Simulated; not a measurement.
**Two runs on Ti2Co**

System: Ti2Co (Fd-3m, 6 atoms in the cell).
Method of run A: DFT PBE, scalar-relativistic, plane waves, PAW, spin-polarised.

The structure derives from an entry of the Crystallography Open Database. Text and figures count atoms from 1; the logs count them from 0 in places.

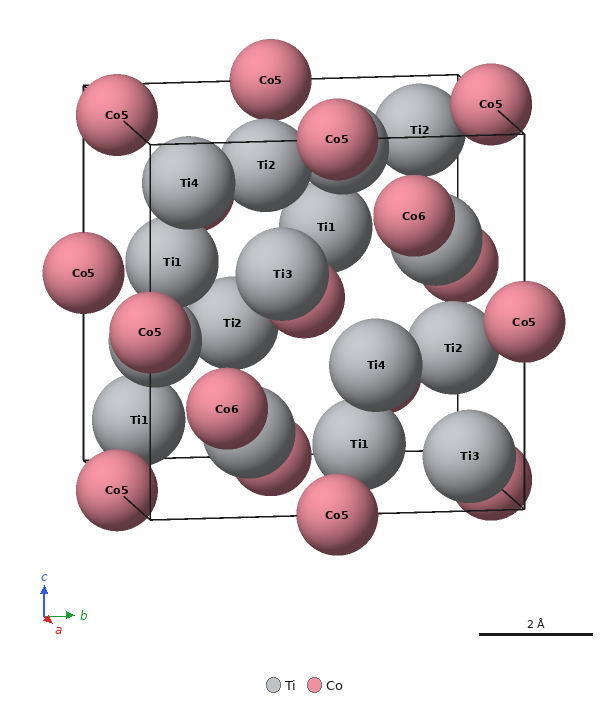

**Figure 1.** The structure as given in the input (spheres-only view of the cell 4 times as large as that of the calculation, set on its symmetry axes, seen slightly off an axis; atoms are numbered from 1 in the order of the input). An atom can appear more than once, as a periodic image.

## Input, run A
```yaml
crystal:
  lattice:
    - [0.0, 3.3761794841, 3.3761794841]
    - [3.3761794841, 0.0, 3.3761794841]
    - [3.3761794841, 3.3761794841, 0.0]
  atoms:
    - { symbol: Ti, position: [0.125, 0.125, 0.125] }
    - { symbol: Ti, position: [0.625, 0.125, 0.125] }
    - { symbol: Ti, position: [0.125, 0.125, 0.625] }
    - { symbol: Ti, position: [0.125, 0.625, 0.125] }
    - { symbol: Co, position: [0.5, 0.5, 0.5], spin: 1.5 }
    - { symbol: Co, position: [0.75, 0.75, 0.75], spin: 1.5 }
basis:
  ecutwfc: 420
  ecutrho_ratio: 4
kpoints:
  mp_grid: { grid: [6, 6, 6] }
hamiltonian:
  xc: pbe
scf:
  occupations: { method: gaussian, width: 0.05 }
output:
  forces: true
  stress: true
  eigenvalues: true
  populations: true
magnetization:
  spin_polarized: true
```

Command:
```bash
dft run input.yaml --threads 4 --pin off --max-ram 7168MiB --backend cpu --events-out ev --progress --plain --runs-dir out
```

Hardware: 4 threads of Arm Neoverse V2, 24 GiB of memory available, shared host.

## Output, shortened to warnings, some set-up lines, iterations and results (run A)
```
Basis set: ecut = 420 eV, 1459 PW (Γ), exchange–correlation on 64×64×64 points (8 copies of the dense FFT grid, shifted against one another)
Symmetry: 48 space group operations
k-points: 16 of 216
Initial density: superposition of atomic densities (chi_scale 0.1, normalization cell)
[...]
SCF iter   1: F=—  HF=-20250.415045 eV  |F-HF|=—  |Δ(HF+E_count)|=         —  Δρ=1.11e-1 (↑5.48e-2 ↓1.11e-1)  dr2=2.17e1  dr2_m=6.82e-1  M=3.314 μB ∫|m|=3.988 μB  β_m=0.30  …
SCF iter   2: F=—  HF=-20246.724870 eV  |F-HF|=—  |Δ(HF+E_count)|=    3.69e0  Δρ=2.95e-2 (↑2.95e-2 ↓2.54e-2)  dr2=2.23e0  dr2_m=2.30e-1  M=2.987 μB ∫|m|=3.783 μB  β_m=0.32  …
SCF iter   3: F=—  HF=-20246.541717 eV  |F-HF|=—  |Δ(HF+E_count)|=   1.83e-1  Δρ=1.63e-2 (↑1.63e-2 ↓1.59e-2)  dr2=8.10e-1  dr2_m=1.54e-2  M=2.605 μB ∫|m|=3.477 μB  β_m=0.46  …
SCF iter   4: F=—  HF=-20246.993246 eV  |F-HF|=—  |Δ(HF+E_count)|=   4.52e-1  Δρ=4.41e-2 (↑1.89e-2 ↓4.41e-2)  dr2=5.34e-1  dr2_m=6.47e-1  M=1.790 μB ∫|m|=2.747 μB  β_m=0.32  …
SCF iter   5: F=—  HF=-20247.179801 eV  |F-HF|=—  |Δ(HF+E_count)|=   1.87e-1  Δρ=2.58e-2 (↑1.68e-2 ↓2.58e-2)  dr2=1.58e-1  dr2_m=2.90e-1  M=1.761 μB ∫|m|=2.665 μB  β_m=0.48  …
[... 7 lines ...]
SCF iter  13: F=—  HF=-20247.577478 eV  |F-HF|=—  |Δ(HF+E_count)|=   5.88e-7  Δρ=1.85e-5 (↑4.95e-6 ↓1.85e-5)  dr2=4.52e-7  dr2_m=4.71e-8  M=1.352 μB ∫|m|=1.721 μB  β_m=1.00  …
SCF iter  14: F=—  HF=-20247.577478 eV  |F-HF|=—  |Δ(HF+E_count)|=   8.57e-8  Δρ=9.11e-6 (↑4.58e-6 ↓9.11e-6)  dr2=1.27e-7  dr2_m=4.61e-9  M=1.352 μB ∫|m|=1.721 μB  β_m=0.94  …
SCF iter  15: F=—  HF=-20247.577478 eV  |F-HF|=—  |Δ(HF+E_count)|=   5.22e-9  Δρ=3.10e-6 (↑2.18e-6 ↓3.10e-6)  dr2=1.45e-8  dr2_m=2.73e-10  M=1.352 μB ∫|m|=1.721 μB  β_m=0.83  …
SCF iter  16: F=-20247.577478 eV  HF=-20247.577478 eV  |F-HF|=8.60e-8  |Δ(HF+E_count)|=   4.16e-9  Δρ=7.96e-6 (↑3.18e-6 ↓7.96e-6)  dr2=9.52e-8  dr2_m=4.25e-9  M=1.352 μB …
SCF 1 converged in 16 iterations: F = -20247.577478 eV  dr2 = 9.52e-8
SCF converged after 16 iterations
Magnetization: 1.3519 μB (41.6760 up, 40.3240 down)
Absolute magnetization: 1.7403 μB (∫|ρ↑−ρ↓|, with the PAW one-centre terms)
Spin contamination: 0.0870 ħ² per cell (⟨S²⟩ above its minimum at these occupations)
Per-site moments (μB) at R_I (Å): [(0.03891610904232596, 0.9847692556803789), (0.038916109042326084, 0.9847692556803789), (0.0389161090423261, 0.9847692556803789), (0.03891610904232636, 0.9847692556803789), (0.6464518245269146, 1.1547443091582095), (0.6464518245269146, 1.1547443091582092)]
Free energy (F): -20247.577478 eV
Harris-Foulkes:  -20247.577478 eV  (|F-HF|=8.60e-8)
Internal energy: -20247.566018 eV  (E = F + TS)
E sigma→0 (E₀):  -20247.571748 eV
Entropy (-TS):   -0.011459 eV (-1.910 meV/atom)
Fermi energy:    17.034585 eV
--- Per-component energies (eV) ---
  E_band       = -948.645684
  E_kinetic    = 2031.972276
  E_local      = -8994.516170  (includes V_loc(G=0)·N_el)
  E_nonlocal   = 944.458333
  E_hartree    = 3824.830570
  E_xc         = -716.685884
  E_vxc        = -910.150184  (∫ρ·V_xc dr)
  E_paw        = -7226.411452  (= ΣΔE_a)
  E_vpaw       = -1670.093687  (= ΣTr[D̂ρ^β])
  E_aug_tail   = 0.000581  (compensation charges beyond the density's cutoff)
  E_ewald      = -10111.214271
  E_smearing   = -0.011459  (= −TS)
  E_closure    = 0.000000  (closes the sum)
  Σ components = -20247.577478   (vs F -20247.577478, Δ=0.00e0)
--- Forces (eV/Å), atoms counted from 1 ---
  atom   1  Ti     0.00000000     0.00000000     0.00000000
  atom   2  Ti     0.00000000    -0.00000000    -0.00000000
  atom   3  Ti     0.00000000    -0.00000000     0.00000000
  atom   4  Ti     0.00000000     0.00000000     0.00000000
  atom   5  Co     0.00000000    -0.00000000    -0.00000000
  atom   6  Co     0.00000000     0.00000000    -0.00000000
  max |Σ_I F_I| component: 4.63e-18 eV/Å
--- Stress (GPa, compression-positive) ---
       22.051061      -0.000000       0.000000
       -0.000000      22.051061       0.000000
       -0.000000       0.000000      22.051061
  P = ⅓ Tr σ = 22.0511 GPa (220.511 kbar)
--- Löwdin populations: 6 sites ---
  site symbol       q [e]    m [muB]
     0     Ti     11.9697     0.0243
     1     Ti     11.9697     0.0243
     2     Ti     11.9697     0.0243
     3     Ti     11.9697     0.0243
     4     Co     16.6792     0.6505
     5     Co     16.6792     0.6505
  spilling = 0.009301 (of n_electrons = 82.000000)
```

The input of run B differs as follows (lines with − go, lines with + come):
```diff
-    - [0.0, 3.3761794841, 3.3761794841]
-    - [3.3761794841, 0.0, 3.3761794841]
-    - [3.3761794841, 3.3761794841, 0.0]
+    - [0.0, 3.5061584116, 3.5061584116]
+    - [3.5061584116, 0.0, 3.5061584116]
+    - [3.5061584116, 3.5061584116, 0.0]
-    - { symbol: Co, position: [0.5, 0.5, 0.5], spin: 1.5 }
-    - { symbol: Co, position: [0.75, 0.75, 0.75], spin: 1.5 }
+    - { symbol: Co, position: [0.5, 0.5, 0.5], spin: 0.71 }
+    - { symbol: Co, position: [0.75, 0.75, 0.75], spin: 0.71 }
```

What does this change do to the results?

With the same functional and potentials, run B lies 120.6 meV per atom lower. The net moment of the cell goes from 1.35 to 1.79 μB. The pressure goes from 22.05 to 4.70 GPa. The volume per atom goes from 12.83 to 14.37 Å³. The SCF takes 15 iterations against 16. The plane waves at Γ go from 1459 to 1687.

## Output, shortened to warnings, some set-up lines, iterations and results (run B)
```
Basis set: ecut = 420 eV, 1687 PW (Γ), exchange–correlation on 72×72×72 points (8 copies of the dense FFT grid, shifted against one another)
Symmetry: 48 space group operations
k-points: 16 of 216
Initial density: superposition of atomic densities (chi_scale 0.1, normalization cell)
[...]
SCF iter   1: F=—  HF=-20250.644495 eV  |F-HF|=—  |Δ(HF+E_count)|=         —  Δρ=1.40e-1 (↑3.24e-2 ↓1.40e-1)  dr2=1.48e1  dr2_m=5.05e0  M=3.208 μB ∫|m|=3.844 μB  β_m=0.30  …
SCF iter   2: F=—  HF=-20247.820324 eV  |F-HF|=—  |Δ(HF+E_count)|=    2.82e0  Δρ=6.34e-2 (↑6.34e-2 ↓5.89e-2)  dr2=1.86e0  dr2_m=2.69e0  M=3.145 μB ∫|m|=3.859 μB  β_m=0.41  …
SCF iter   3: F=—  HF=-20247.861506 eV  |F-HF|=—  |Δ(HF+E_count)|=   4.12e-2  Δρ=2.25e-2 (↑1.82e-2 ↓2.25e-2)  dr2=5.09e-1  dr2_m=2.51e-1  M=2.716 μB ∫|m|=3.650 μB  β_m=0.48  …
SCF iter   4: F=—  HF=-20248.004148 eV  |F-HF|=—  |Δ(HF+E_count)|=   1.43e-1  Δρ=2.58e-2 (↑5.84e-3 ↓2.58e-2)  dr2=5.31e-1  dr2_m=1.39e-1  M=2.194 μB ∫|m|=3.258 μB  β_m=0.74  …
SCF iter   5: F=—  HF=-20248.267882 eV  |F-HF|=—  |Δ(HF+E_count)|=   2.64e-1  Δρ=6.06e-3 (↑3.41e-3 ↓6.06e-3)  dr2=1.96e-2  dr2_m=1.40e-2  M=1.933 μB ∫|m|=2.951 μB  β_m=0.76  …
[... 6 lines ...]
SCF iter  12: F=—  HF=-20248.300894 eV  |F-HF|=—  |Δ(HF+E_count)|=   5.40e-7  Δρ=1.86e-5 (↑1.19e-5 ↓1.86e-5)  dr2=5.57e-7  dr2_m=2.91e-8  M=1.795 μB ∫|m|=2.828 μB  β_m=0.99  …
SCF iter  13: F=—  HF=-20248.300894 eV  |F-HF|=—  |Δ(HF+E_count)|=   1.35e-8  Δρ=8.20e-6 (↑3.93e-6 ↓8.20e-6)  dr2=3.36e-8  dr2_m=2.59e-8  M=1.795 μB ∫|m|=2.828 μB  β_m=1.00  …
SCF iter  14: F=—  HF=-20248.300894 eV  |F-HF|=—  |Δ(HF+E_count)|=   2.42e-8  Δρ=3.15e-6 (↑9.41e-7 ↓3.15e-6)  dr2=7.74e-9  dr2_m=1.55e-9  M=1.794 μB ∫|m|=2.828 μB  β_m=1.00  …
SCF iter  15: F=-20248.300894 eV  HF=-20248.300894 eV  |F-HF|=2.99e-8  |Δ(HF+E_count)|=   2.19e-9  Δρ=5.03e-6 (↑1.27e-6 ↓5.03e-6)  dr2=3.37e-8  dr2_m=3.11e-9  M=1.794 μB …
SCF 1 converged in 15 iterations: F = -20248.300894 eV  dr2 = 3.37e-8
SCF converged after 15 iterations
Magnetization: 1.7941 μB (41.8971 up, 40.1029 down)
Absolute magnetization: 2.8522 μB (∫|ρ↑−ρ↓|, with the PAW one-centre terms)
Spin contamination: 0.3154 ħ² per cell (⟨S²⟩ above its minimum at these occupations)
Per-site moments (μB) at R_I (Å): [(-0.027058745692717157, 1.0226817103621033), (-0.02705874569271692, 1.0226817103621033), (-0.027058745692716997, 1.0226817103621033), (-0.027058745692717087, 1.0226817103621033), (1.0999359185095583, 1.1992006028913975), (1.0999359185095583, 1.1992006028913975)]
Free energy (F): -20248.300894 eV
Harris-Foulkes:  -20248.300894 eV  (|F-HF|=2.99e-8)
Internal energy: -20248.286779 eV  (E = F + TS)
E sigma→0 (E₀):  -20248.293836 eV
Entropy (-TS):   -0.014115 eV (-2.353 meV/atom)
Fermi energy:    15.034674 eV
--- Per-component energies (eV) ---
  E_band       = -1120.400868
  E_kinetic    = 2011.551894
  E_local      = -9558.788622  (includes V_loc(G=0)·N_el)
  E_nonlocal   = 945.183077
  E_hartree    = 4024.597517
  E_xc         = -710.204008
  E_vxc        = -901.300973  (∫ρ·V_xc dr)
  E_paw        = -7224.251966  (= ΣΔE_a)
  E_vpaw       = -1666.228564  (= ΣTr[D̂ρ^β])
  E_aug_tail   = 0.000635  (compensation charges beyond the density's cutoff)
  E_ewald      = -9736.375307
  E_smearing   = -0.014115  (= −TS)
  E_closure    = 0.000000  (closes the sum)
  Σ components = -20248.300894   (vs F -20248.300894, Δ=0.00e0)
--- Forces (eV/Å), atoms counted from 1 ---
  atom   1  Ti     0.00000000     0.00000000     0.00000000
  atom   2  Ti     0.00000000    -0.00000000    -0.00000000
  atom   3  Ti     0.00000000    -0.00000000    -0.00000000
  atom   4  Ti     0.00000000    -0.00000000    -0.00000000
  atom   5  Co    -0.00000000     0.00000000     0.00000000
  atom   6  Co     0.00000000    -0.00000000     0.00000000
  max |Σ_I F_I| component: 3.47e-18 eV/Å
--- Stress (GPa, compression-positive) ---
        4.702721      -0.000000      -0.000000
        0.000000       4.702721       0.000000
       -0.000000       0.000000       4.702721
  P = ⅓ Tr σ = 4.7027 GPa (47.027 kbar)
--- Löwdin populations: 6 sites ---
  site symbol       q [e]    m [muB]
     0     Ti     11.9539    -0.0798
     1     Ti     11.9539    -0.0798
     2     Ti     11.9539    -0.0798
     3     Ti     11.9539    -0.0798
     4     Co     16.6708     1.1050
     5     Co     16.6708     1.1050
  spilling = 0.010279 (of n_electrons = 82.000000)
```

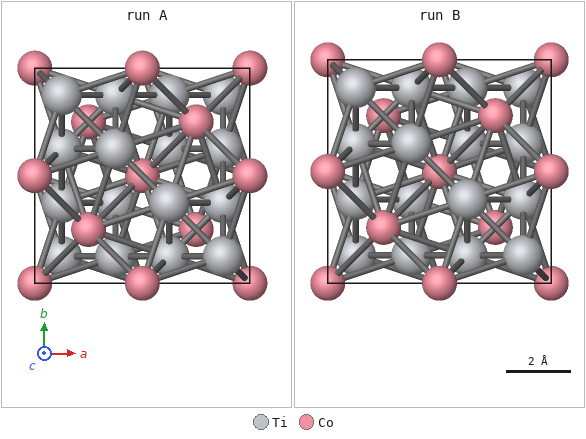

**Figure 2.** The two input geometries at one scale (ball-and-stick view of the cell 4 times as large as that of the calculation, set on its symmetry axes, along the c axis). No atom moves by more than 0.005 Å relative to the cell. The volume changes by +12.0 %, with a = b = c 6.752 → 7.012 Å (+3.8 %). Among the contacts that change: Co–Co 2.924 → 3.036 Å, Co–Ti 2.799 → 2.907 Å, Ti–Ti 2.387 → 2.479 Å.

## The two runs side by side

| quantity | run A | run B |
| --- | --- | --- |
| outcome | converged | converged |
| free energy per atom (eV) | −3374.5962 | −3374.7168 |
| energy per atom, smearing taken to zero (eV) | −3374.5953 | −3374.7156 |
| gap on the mesh (eV) | 0.00 | 0.00 |
| net moment of the cell (μB) | 1.35 | 1.79 |
| absolute moment of the cell (μB) | 1.74 | 2.85 |
| pressure (GPa) | 22.05 | 4.70 |
| volume per atom (Å³) | 12.83 | 14.37 |
| largest force (eV/Å) | 0.000 | 0.000 |
| SCF iterations | 16 | 15 |
| irreducible k-points | 16 | 16 |
| plane waves at Γ | 1459 | 1687 |
| wall time (shared host) | 4.7 s | 4.8 s |

For run A: The cell is under a pressure of 22 GPa at this level, so it is not at its volume of zero pressure.
